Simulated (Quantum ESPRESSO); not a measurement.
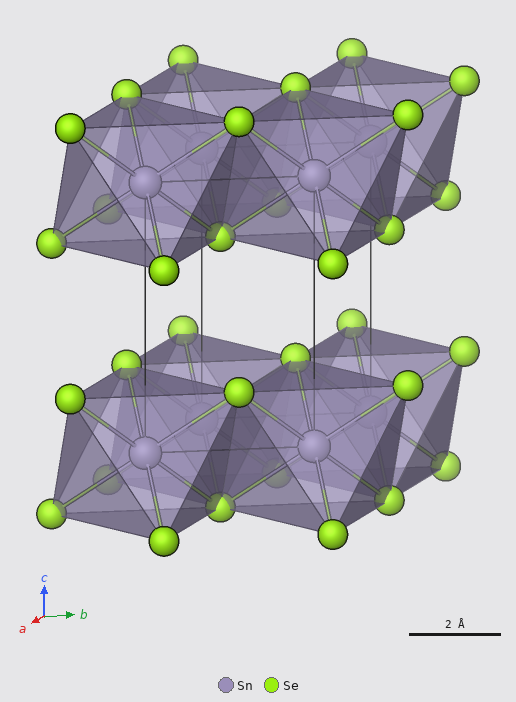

**Figure 1.** The input geometry (polyhedral view of the cell of the calculation, seen slightly off an axis; polyhedra are completed across the faces of the cell). An atom can appear more than once, as a periodic image.

Relaxation of cell and atoms, with input and output: SnSe$_{2}$ (part 1 of 3)

- system: SnSe$_{2}$ (P-3m1, 3 atoms in the cell)
- method: Kohn-Sham DFT of a periodic cell, vdW-DF-cx, SSSP 1.3 efficiency PBE, no spin polarisation (Quantum ESPRESSO 7.5)

The structure was built on a prototype by a generator; it need not be a known phase.

The program's output:
```
This program is part of the open-source Quantum ESPRESSO suite
     for quantum simulation of materials; please cite
         "P. Giannozzi et al., J. Phys.:Condens. Matter 21 395502 (2009);
         "P. Giannozzi et al., J. Phys.:Condens. Matter 29 465901 (2017);
         "P. Giannozzi et al., J. Chem. Phys. 152 154105 (2020);
          URL
     in publications or presentations arising from this work. More details at

     IMPORTANT: XC functional enforced from input :
     Exchange-correlation= VDW-DF-CX
                           (   1   4  27   0   1   0   0)
     Any further DFT definition will be discarded
     Please, verify this is what you really want

     Message from routine setup:
     using ibrav=0 with symmetry is DISCOURAGED, use correct ibrav instead

     G-vector sticks info
     --------------------
     sticks:   dense  smooth     PW     G-vecs:    dense   smooth      PW
     Sum        1723     847    253                92571    32631    5155

     Using Slab Decomposition

     bravais-lattice index     =            0
     lattice parameter (alat)  =       7.2017  a.u.
     unit-cell volume          =     520.9083 (a.u.)^3
     number of atoms/cell      =            3
     number of atomic types    =            2
     number of electrons       =        26.00
     number of Kohn-Sham states=           20
     kinetic-energy cutoff     =      60.0000  Ry
     charge density cutoff     =     480.0000  Ry
     scf convergence threshold =      6.0E-10
     mixing beta               =       0.5000
     number of iterations used =            8  plain     mixing
     energy convergence thresh.=      1.0E-05
     force convergence thresh. =      4.0E-04
     press convergence thresh. =      3.0E-01
     Exchange-correlation= VDW-DF-CX
                           (   1   4  27   0   1   0   0)
     nstep                     =           40

     celldm(1)=   7.201746  celldm(2)=   0.000000  celldm(3)=   0.000000
     celldm(4)=   0.000000  celldm(5)=   0.000000  celldm(6)=   0.000000

     crystal axes: (cart. coord. in units of alat)
               a(1) = (   1.000000   0.000000   0.000000 )
               a(2) = (  -0.500000   0.866025   0.000000 )
               a(3) = (   0.000000   0.000000   1.610338 )

     reciprocal axes: (cart. coord. in units 2 pi/alat)
               b(1) = (  1.000000  0.577350 -0.000000 )
               b(2) = (  0.000000  1.154701  0.000000 )
               b(3) = (  0.000000 -0.000000  0.620987 )

     PseudoPot. # 1 for Sn read from file:
     Sn_pbe_v1.uspp.F.UPF
     Pseudo is Ultrasoft + core correction, Zval = 14.0
     Generated by new atomic code, or converted to UPF format
     Using radial grid of  891 points,  6 beta functions with:
                l(1) =   0
                l(2) =   0
                l(3) =   1
                l(4) =   1
                l(5) =   2
                l(6) =   2
     Q(r) pseudized with  6 coefficients,  rinner =    1.200   1.200   1.200
                                                       1.200   1.200

     PseudoPot. # 2 for Se read from file:
     Se_pbe_v1.uspp.F.UPF
     Pseudo is Ultrasoft + core correction, Zval =  6.0
     Generated by new atomic code, or converted to UPF format
     Using radial grid of  877 points,  6 beta functions with:
                l(1) =   0
                l(2) =   0
                l(3) =   1
                l(4) =   1
                l(5) =   2
                l(6) =   2
     Q(r) pseudized with  8 coefficients,  rinner =    1.300   1.300   1.300
                                                       1.300   1.300

     atomic species   valence    mass     pseudopotential
     Sn               14.00   118.71000     Sn( 1.00)
     Se                6.00    78.97100     Se( 1.00)

     12 Sym. Ops., with inversion, found

   Cartesian axes

     site n.     atom                  positions (alat units)
         1        Sn     tau(   1) = (   0.0000000   0.0000000   0.0000000  )
         2        Se     tau(   2) = (  -0.0000000   0.5773503   0.4025846  )
         3        Se     tau(   3) = (   0.5000000   0.2886751   1.2077539  )

     number of k points=    40  Fermi-Dirac smearing, width (Ry)=  0.0037
                       cart. coord. in units 2pi/alat
        k(    1) = (   0.0000000   0.0000000   0.0000000), wk =   0.0062500
        k(    2) = (   0.0000000   0.0000000   0.1241975), wk =   0.0125000
        k(    3) = (   0.0000000   0.0000000   0.2483950), wk =   0.0125000
        k(    4) = (   0.0000000   0.1443376   0.0000000), wk =   0.0375000
        k(    5) = (   0.0000000   0.1443376   0.1241975), wk =   0.0375000
        k(    6) = (   0.0000000   0.1443376   0.2483950), wk =   0.0375000
        k(    7) = (   0.0000000   0.2886751   0.0000000), wk =   0.0375000
        k(    8) = (   0.0000000   0.2886751   0.1241975), wk =   0.0375000
        k(    9) = (   0.0000000   0.2886751   0.2483950), wk =   0.0375000
        k(   10) = (   0.0000000   0.4330127   0.0000000), wk =   0.0375000
        k(   11) = (   0.0000000   0.4330127   0.1241975), wk =   0.0375000
        k(   12) = (   0.0000000   0.4330127   0.2483950), wk =   0.0375000
        k(   13) = (   0.0000000  -0.5773503   0.0000000), wk =   0.0187500
        k(   14) = (   0.0000000  -0.5773503   0.1241975), wk =   0.0375000
        k(   15) = (   0.0000000  -0.5773503   0.2483950), wk =   0.0375000
        k(   16) = (   0.1250000   0.2165064   0.0000000), wk =   0.0375000
        k(   17) = (   0.1250000   0.2165064   0.1241975), wk =   0.0750000
        k(   18) = (   0.1250000   0.2165064   0.2483950), wk =   0.0750000
        k(   19) = (   0.1250000   0.3608439   0.0000000), wk =   0.0750000
        k(   20) = (   0.1250000   0.3608439   0.1241975), wk =   0.0750000
        k(   21) = (   0.1250000   0.3608439   0.2483950), wk =   0.0750000
        k(   22) = (   0.1250000   0.5051815   0.0000000), wk =   0.0750000
        k(   23) = (   0.1250000   0.5051815   0.1241975), wk =   0.0750000
        k(   24) = (   0.1250000   0.5051815   0.2483950), wk =   0.0750000
        k(   25) = (   0.2500000   0.4330127   0.0000000), wk =   0.0375000
        k(   26) = (   0.2500000   0.4330127   0.1241975), wk =   0.0750000
        k(   27) = (   0.2500000   0.4330127   0.2483950), wk =   0.0750000
        k(   28) = (   0.2500000   0.5773503   0.0000000), wk =   0.0375000
        k(   29) = (   0.2500000   0.5773503   0.1241975), wk =   0.0750000
        k(   30) = (   0.2500000   0.5773503   0.2483950), wk =   0.0750000
        k(   31) = (   0.0000000   0.1443376  -0.1241975), wk =   0.0375000
        k(   32) = (   0.0000000   0.1443376  -0.2483950), wk =   0.0375000
        k(   33) = (   0.0000000   0.2886751  -0.1241975), wk =   0.0375000
        k(   34) = (   0.0000000   0.2886751  -0.2483950), wk =   0.0375000
        k(   35) = (   0.0000000   0.4330127  -0.1241975), wk =   0.0375000
        k(   36) = (   0.0000000   0.4330127  -0.2483950), wk =   0.0375000
        k(   37) = (  -0.1250000   0.3608439  -0.1241975), wk =   0.0750000
        k(   38) = (  -0.1250000   0.3608439  -0.2483950), wk =   0.0750000
        k(   39) = (  -0.1250000   0.5051815  -0.1241975), wk =   0.0750000
        k(   40) = (  -0.1250000   0.5051815  -0.2483950), wk =   0.0750000

     Dense  grid:    92571 G-vectors     FFT dimensions: (  54,  54,  81)

     Smooth grid:    32631 G-vectors     FFT dimensions: (  36,  36,  60)

     Initial potential from superposition of free atoms

     starting charge      24.9998, renormalised to      26.0000

     %%%%%%%%%%%%%%%%%%%%%%%%%%%%%%%%%%%%%%%%%%%%%%%%%%%%%%%%%%%%%%%%%%%%%%%%
     %                                                                      %
     % You are using vdW-DF, which was implemented by the Thonhauser group. %
     % Please cite the following two papers that made this development      %
     % possible and the two reviews that describe the various versions:     %
     %                                                                      %
     %   T. Thonhauser et al., PRL 115, 136402 (2015).                      %
     %   T. Thonhauser et al., PRB 76, 125112 (2007).                       %
     %   K. Berland et al., Rep. Prog. Phys. 78, 066501 (2015).             %
     %   D.C. Langreth et al., J. Phys.: Condens. Matter 21, 084203 (2009). %
     %                                                                      %
     % If you are calculating stress with vdW-DF, please also cite:         %
     %                                                                      %
     %   R. Sabatini et al., J. Phys.: Condens. Matter 24, 424209 (2012).   %
     %                                                                      %
     %%%%%%%%%%%%%%%%%%%%%%%%%%%%%%%%%%%%%%%%%%%%%%%%%%%%%%%%%%%%%%%%%%%%%%%%

     %%%%%%%%%%%%%%%%%%%%%%%%%%%%%%%%%%%%%%%%%%%%%%%%%%%%%%%%%%%%%%%%%%%%%%%%
     %                                                                      %
     %  vdW-DF NEWS:                                                        %
     %                                                                      %
     %  * vdW-DF3 is now available. DOI: 10.1021/acs.jctc.0c00471           %
     %    use with input_dft = 'vdW-DF3-opt1' or 'vdW-DF3-opt2'             %
     %                                                                      %
     %  * Unscreened and range-separated hybrid vdW-DF-cx functionals       %
     %    DOI: 10.1063/1.4986522 and 10.1088/1361-648X/ac2ad2               %
     %    use with input_dft = 'vdW-DF-cx0'    and 'vdW-DF-ahcx'            %
     %  * Unscreened and range-separated hybrid vdW-DF2-b86r functionals    %
     %    DOI: 10.1063/1.4986522 and DOI: 10.1103/PhysRevX.12.041003        %
     %    use with input_dft = 'vdW-DF2-br0' and 'vdW-DF2-ahbr'             %
     %                                                                      %
     %%%%%%%%%%%%%%%%%%%%%%%%%%%%%%%%%%%%%%%%%%%%%%%%%%%%%%%%%%%%%%%%%%%%%%%%

     Starting wfcs are   17 randomized atomic wfcs +    3 random wfcs

     Self-consistent Calculation

     iteration #  1     ecut=    60.00 Ry     beta= 0.50
     Davidson diagonalization with overlap
     ethr =  1.00E-02,  avg # of iterations =  6.2

     total energy              =    -249.63959081 Ry
     estimated scf accuracy    <       0.52885505 Ry

     iteration #  2     ecut=    60.00 Ry     beta= 0.50
     Davidson diagonalization with overlap
     ethr =  2.03E-03,  avg # of iterations =  2.0

     total energy              =    -249.76491327 Ry
     estimated scf accuracy    <       0.08343762 Ry

     iteration #  3     ecut=    60.00 Ry     beta= 0.50
     Davidson diagonalization with overlap
     ethr =  3.21E-04,  avg # of iterations =  2.5

     total energy              =    -249.78497529 Ry
     estimated scf accuracy    <       0.01144998 Ry

     iteration #  4     ecut=    60.00 Ry     beta= 0.50
     Davidson diagonalization with overlap
     ethr =  4.40E-05,  avg # of iterations =  3.5

     total energy              =    -249.78688055 Ry
     estimated scf accuracy    <       0.00080599 Ry

     iteration #  5     ecut=    60.00 Ry     beta= 0.50
     Davidson diagonalization with overlap
     ethr =  3.10E-06,  avg # of iterations =  4.7

     total energy              =    -249.78693882 Ry
     estimated scf accuracy    <       0.00001778 Ry

     iteration #  6     ecut=    60.00 Ry     beta= 0.50
     Davidson diagonalization with overlap
     ethr =  6.84E-08,  avg # of iterations =  5.3

     total energy              =    -249.78696798 Ry
     estimated scf accuracy    <       0.00000074 Ry

     iteration #  7     ecut=    60.00 Ry     beta= 0.50
     Davidson diagonalization with overlap
     ethr =  2.86E-09,  avg # of iterations =  4.5

     total energy              =    -249.78696842 Ry
     estimated scf accuracy    <       0.00000005 Ry

     iteration #  8     ecut=    60.00 Ry     beta= 0.50
     Davidson diagonalization with overlap
     ethr =  1.95E-10,  avg # of iterations =  3.9

     total energy              =    -249.78696845 Ry
     estimated scf accuracy    <          1.5E-09 Ry

     iteration #  9     ecut=    60.00 Ry     beta= 0.50
     Davidson diagonalization with overlap
     ethr =  5.76E-12,  avg # of iterations =  4.7

     End of self-consistent calculation

          k = 0.0000 0.0000 0.0000 (  4031 PWs)   bands (ev):

   -14.6673 -14.6673 -14.6283 -14.6136 -14.6136  -7.4855  -5.7247   0.4096
     5.8585   5.8585   6.1668   6.1668   6.5277   7.5377   9.4730  11.1474
    11.1474  14.6936  15.5316  15.5317

          k = 0.0000 0.0000 0.1242 (  4085 PWs)   bands (ev):

   -14.6673 -14.6673 -14.6282 -14.6136 -14.6136  -7.4319  -5.8388   0.6822
     5.6374   5.8182   5.8182   6.2292   6.2292   8.2290   9.4763  11.0487
    11.0487  14.9082  15.2887  15.2887

          k = 0.0000 0.0000 0.2484 (  4102 PWs)   bands (ev):

   -14.6673 -14.6673 -14.6281 -14.6136 -14.6136  -7.3296  -6.0337   1.2177
     4.6316   5.7713   5.7713   6.3129   6.3129   8.8464   9.4479  10.8969
    10.8969  14.7258  14.9975  14.9975

          k = 0.0000 0.1443 0.0000 (  4073 PWs)   bands (ev):

   -14.6751 -14.6617 -14.6240 -14.6170 -14.6126  -7.3296  -5.6237   0.4338
     4.4183   5.2858   5.4046   6.4135   6.5429   8.5858  10.1534  10.9520
    11.4460  14.2363  15.0070  15.7025

          k = 0.0000 0.1443 0.1242 (  4066 PWs)   bands (ev):

   -14.6751 -14.6617 -14.6239 -14.6170 -14.6126  -7.2767  -5.7324   0.6477
     4.5112   5.3681   5.3844   5.9632   6.2895   8.6713  10.3122  11.1040
    11.5399  14.1894  14.7418  15.3619

          k = 0.0000 0.1443 0.2484 (  4083 PWs)   bands (ev):

   -14.6752 -14.6617 -14.6239 -14.6170 -14.6126  -7.1757  -5.9195   1.0634
     4.6584   4.8203   5.4016   5.6666   6.2604   8.8058  10.3428  11.4160
    11.4404  13.7978  14.8531  15.2705

          k = 0.0000 0.2887 0.0000 (  4083 PWs)   bands (ev):

   -14.6963 -14.6515 -14.6274 -14.6091 -14.6068  -6.8858  -5.3869   0.2870
     2.9418   4.1912   4.5666   6.3240   6.4204   8.4918  10.4437  11.9025
    12.2157  13.1397  14.7720  16.1776

          k = 0.0000 0.2887 0.1242 (  4076 PWs)   bands (ev):

   -14.6963 -14.6515 -14.6274 -14.6091 -14.6068  -6.8354  -5.4758   0.2959
     3.3015   4.2207   4.6424   5.8265   6.2618   8.0981  10.8306  12.1727
    12.8368  13.3635  14.6766  15.3190

          k = 0.0000 0.2887 0.2484 (  4073 PWs)   bands (ev):

   -14.6964 -14.6515 -14.6274 -14.6090 -14.6068  -6.7402  -5.6348   0.4465
     3.3266   4.6467   4.7234   5.1496   6.1183   8.0447  11.0881  12.2716
    12.6393  13.3767  14.9088  15.5074

          k = 0.0000 0.4330 0.0000 (  4096 PWs)   bands (ev):
```

Run time: the vdW-DF-cx cell relaxation behind this (3 atoms in its input) took 11 min (wall time) on one thread of Intel Xeon 6975P-C (Granite Rapids). The command was `OMP_NUM_THREADS=1 pw.x -in pw.in > pw.out`. The host was shared with other jobs.
